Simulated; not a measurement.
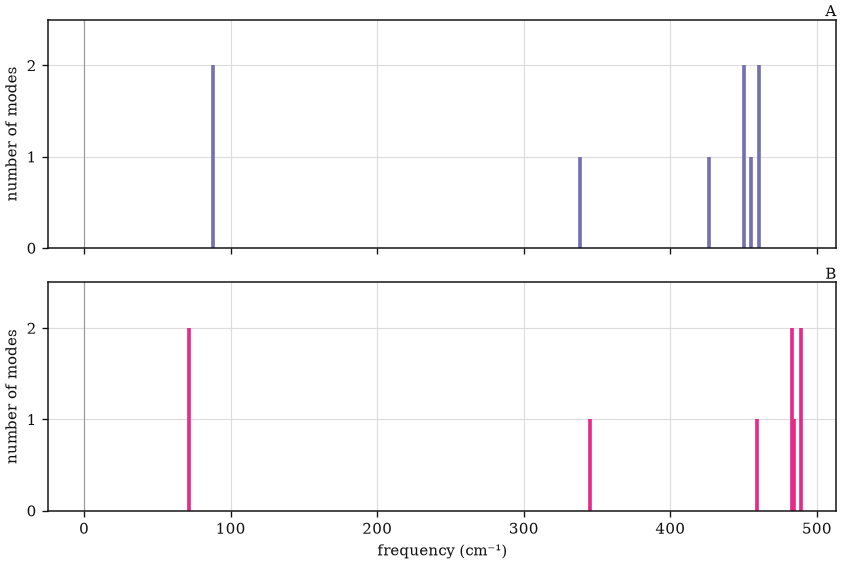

The figure compares two calculations of the zone-centre optical phonon frequencies (the three acoustic modes are left out). The first is for AlP, space group P6_3mc (No. 186).

The given structure:
```cif
data_structure
_symmetry_space_group_name_H-M 'P 1'
_symmetry_Int_Tables_number 1
_cell_length_a 3.7944
_cell_length_b 3.7944
_cell_length_c 6.2338
_cell_angle_alpha 90.000
_cell_angle_beta 90.000
_cell_angle_gamma 120.000
_cell_volume 77.73
loop_
_atom_site_label
_atom_site_type_symbol
_atom_site_fract_x
_atom_site_fract_y
_atom_site_fract_z
_atom_site_occupancy
Al1 Al 0.33333 0.66667 0.00022 1
Al2 Al 0.66667 0.33333 0.50022 1
P1 P 0.33333 0.66667 0.37478 1
P2 P 0.66667 0.33333 0.87478 1
```

How it was computed, with an electronic-structure code: harmonic phonon frequencies at the zone centre with atoms at rest in the given cell, without the long-range term of polar modes, the three translations left out, imaginary frequencies are negative; plane waves with PAW datasets, Γ-centred k mesh. Level: PBEsol, no spin polarisation.

```
      setting            value
  wave cutoff           420 eV
       k mesh          12×12×6
  occupations            fixed
     pressure            5 GPa
phonon method  linear response
```

In the second, the cell is compressed by 5.0 % in volume, to 18.47 Å³/atom, with shape and atoms relaxed (pressure 11 GPa against 5).

Which of A and B is the second calculation, and what did the change do?

B. The highest mode rises from 460.4 to 488.8 cm⁻¹ (+6.2 %) and the lowest optical mode falls from 87.7 to 71.6 cm⁻¹ (−18 %). The shift of the highest mode amounts to a Grüneisen parameter of 1.17.

Run times: of two timed runs behind this (PBEsol phonon), the shorter took 2.6 min of wall time and the longer 2.7 min, on one thread of AMD EPYC 7R43 (Zen 3). Launch command: `dft run input.yaml --threads 1 --pin off --max-ram 3072MiB --backend cpu --events-out ev --progress --plain --runs-dir out`. The hosts were shared, so the times are rough. The program was a development build.
